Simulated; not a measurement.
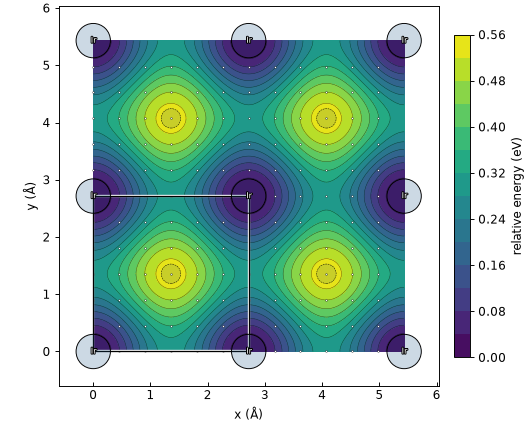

O on an Ir(100) slab cut from the Fm-3m phase, its upper half relaxed before the scan (12 atoms of substrate and one adsorbate in a 2 × 2 cell). O is moved over the surface cell at a fixed height above a rigid substrate; the origin of the map has the adsorbate above Ir9; the height is held at 2.50 Å. Places are given modulo a cell vector. The map is drawn in real space over the plane of the surface. The grid has 6 × 6 points; 10 points were computed and 26 follow by symmetry. Places are given in fractions of the 1 × 1 surface cell. All energies are given in eV relative to the lowest grid point. The runs have no spin polarisation, so an open-shell adsorbate far from the surface lies too high. At a fixed height the lowest place need not be the adsorption site. Method: DFT PBE+D3(BJ), scalar-relativistic, plane waves, PAW. Settings: cutoff 420 eV, k-mesh 5×5×1, gaussian smearing 0.1 eV, no spin polarisation.

The picture shows filled contours, dots at the grid points, labelled circles for the atoms of the top layer and small ones for the second layer, the outline of one cell of the 2 × 2 shown. Between grid points the surface is interpolated.

The lowest grid point is at the top site over a surface Ir atom, (0/6, 0/6) of the cell vectors. No other kind of well shows on this grid. The highest grid point, a fourfold hollow over a second-layer Ir atom, (3/6, 3/6) of the cell vectors, lies 0.542 eV above the lowest. On the interpolated surface the easiest way out of the lowest well to its copy in the next cell or period passes a barrier of about 0.3 eV. At the lowest point the adsorbate has 1 Ir at 2.50 Å as nearest neighbours, at the highest 4 Ir at 3.15 Å.

O is replaced by S; all else is set up alike.

### What does this change do to the map?

The lowest place stays at the top site over a surface Ir atom, (0/6, 0/6) of the cell vectors. The span from the lowest to the highest grid point shrinks from 0.542 to 0.209 eV. The easiest pass out of the lowest well goes from about 0.3 to about 0.054 eV on the interpolated surfaces. In the new map: at the lowest point the adsorbate has 1 Ir at 2.50 Å as nearest neighbours, at the highest 4 Ir at 3.15 Å.

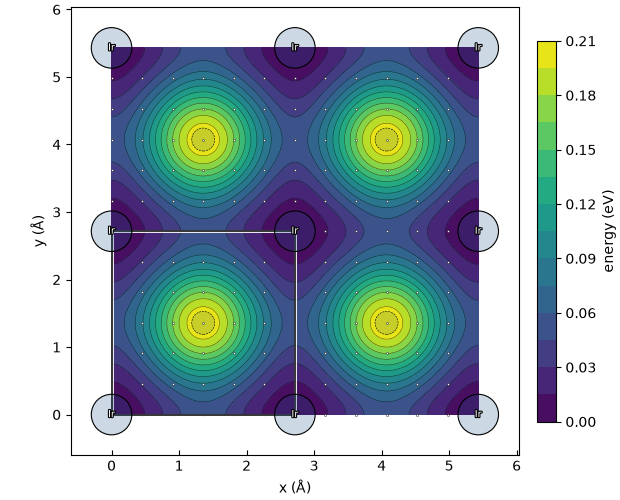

The map after the change, on a colour scale of its own. In the figure: filled contours, dots at the grid points, labelled circles for the atoms of the top layer and small ones for the second layer, the outline of one cell of the 2 × 2 shown. Between grid points the surface is interpolated.

PAW datasets: the set soft_1.

Timing: of two timed runs behind this (inputs of 13 atoms), the shorter took 12 min of wall time and the longer 17 min, on 2 threads of Arm Neoverse N1. Launch command: `dft run input.yaml --threads 2 --pin off --max-ram 6144MiB --backend cpu --events-out ev --progress --plain --runs-dir out`. The hosts were shared, and the program was a development build.
